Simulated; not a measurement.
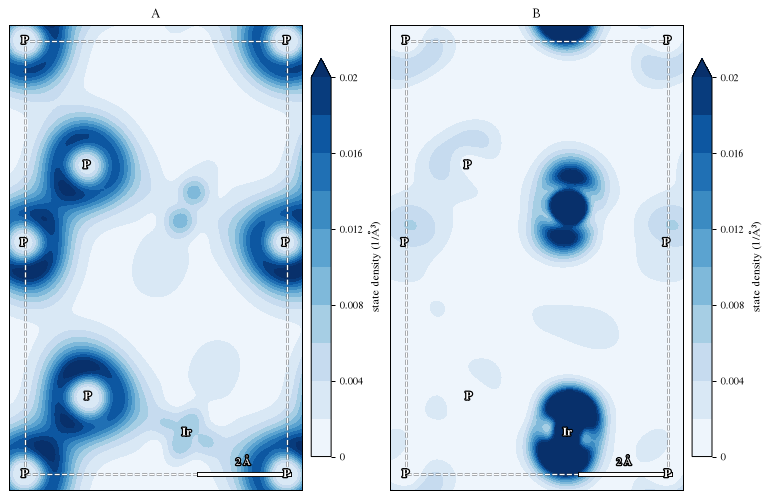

P$_{2}$Ir: densities of the states in two energy windows, on the (101) plane of the conventional cell.

Space group P2_1/c; the calculation finds a residual pressure of about 3 GPa at this fixed cell. Spin-orbit coupling, left out here, splits and shifts the levels of such heavy elements, by tenths of an eV up to several eV. The cell comes from a database of computed structures, not from a measurement.

These are results of an electronic-structure code, DFT PBE, scalar-relativistic, plane waves, PAW, not measurements.

Core electrons are frozen (PAW), so the fields are smoothed inside the atomic spheres.

### Match the panels to the energy ranges (zero at the valence-band maximum): −14.4 to −8.7 eV and +0.6 to +1.2 eV.

Panel A: −14.4 to −8.7 eV, a separate group of bands, mainly P 3s (65 %), P 3p (15 %) and Ir 5d (10 %).
Panel B: +0.6 to +1.2 eV, the bottom of the conduction band, mainly Ir 5d (50 %) and P 3p (45 %).
The characters are Löwdin shares on a minimal set of atomic orbitals.

Cost: of two timed runs behind this (inputs of 12 atoms), the shorter took 32 s of wall time and the longer 89 s, on 4 threads of Arm Neoverse N1. The hosts were shared with other jobs. The program was a development build.
